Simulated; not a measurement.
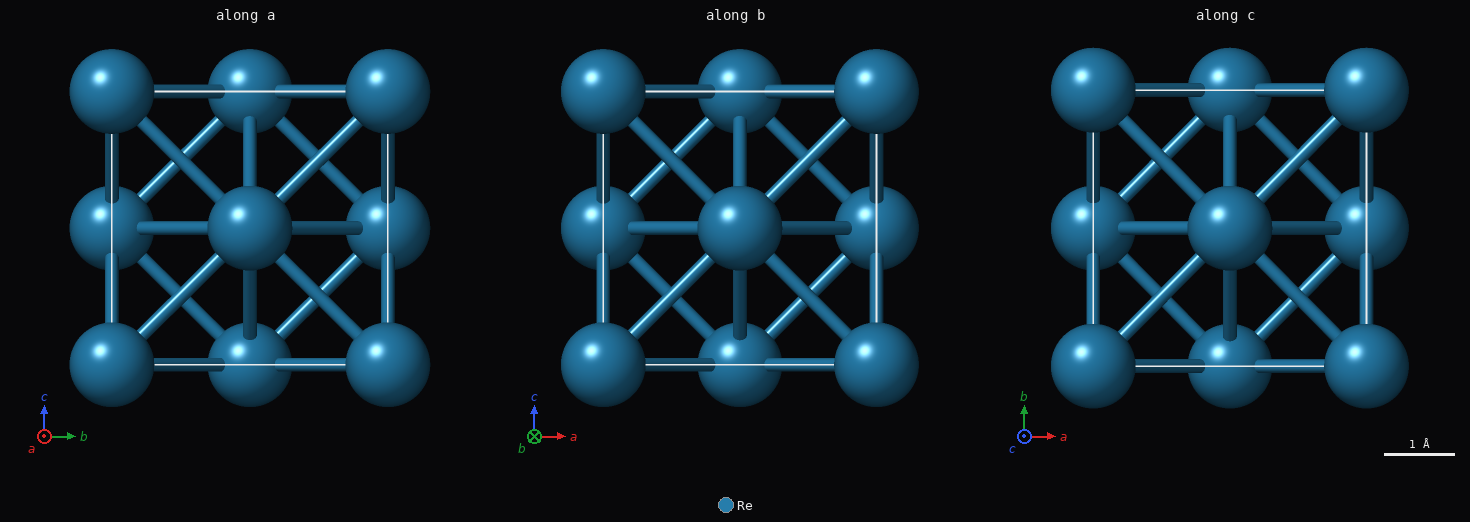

We look at a ball-and-stick model of the crystal along the a axis, along the b axis and along the c axis. The parallelepiped is the drawn cell (a repeat of the simulation cell).

Cell dimensions are a = 3.950 Å, b = 3.990 Å, c = 3.950 Å, α = 90.00°, β = 90.00°, γ = 90.00°.

The composition is Re.

Q: What kind of network do the bonds form?

A: The bonds build a three-dimensional framework.

Q: Which higher symmetry does the arrangement come close to?

A: Strictly the space group is I4/mmm (No. 139, within 0.01 Å). It is a distorted form of a face-centred cubic structure, space group Fm-3m (No. 225) within 0.25 Å: face-centred cubic (Cu type).

Origin of the cell: a structure as deposited in the Crystallography Open Database. The cell was then strained or its atoms displaced on purpose. It was run through an electronic-structure code as a DFT input.

At this level of theory the cell isn't at rest (stretched, at -12 GPa), so its distances can differ from those at equilibrium, the more so the softer the solid.

Timing: the PBE single point behind this took 7 s of wall time on one thread (processor not recorded). Launch command: `dft run input.yaml --threads 1 --pin off --max-ram 1228MiB --backend cpu --events-out ev --progress --plain --runs-dir out`. The program was a development build.
